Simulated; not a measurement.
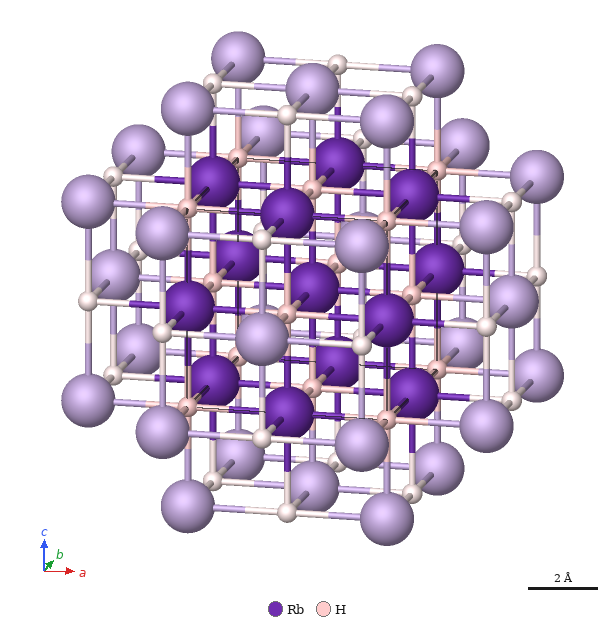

Ball-and-stick model, viewed slightly off an axis. The conventional unit cell is outlined; an atom on or near a face, edge or corner is repeated at each equivalent position. The first bonded neighbours in the surrounding cells are also shown, in fainter colours.

RbH, space group Fm-3m (No. 225), a = 6.00 Å, b = 6.00 Å, c = 6.00 Å, α = 90.00°, β = 90.00°, γ = 90.00°.

Calculation details: G0W0 on PBE, plane waves, PAW; a 420 eV plane-wave basis, k-points about 0.45 Å⁻¹ apart, no spin polarisation.

**Is it conducting or gapped at this level?**

A semiconductor with a GW gap of 5.06 eV on the k-mesh; by the Kohn–Sham levels that the GW step starts from, with a gap of 2.91 eV, direct.

The cell started as a structure listed in the Materials Project. Earlier steps of the study may have refined or changed the cell and positions. An electronic-structure calculation with the program was run on it.

Time and hardware: the run behind this (2 atoms in its input) needed 52 s of wall time on one NVIDIA H100 GPU, with 2 threads of AMD EPYC 7R13 (Zen 3). The host was shared, so the time is rough. The program was a development build.
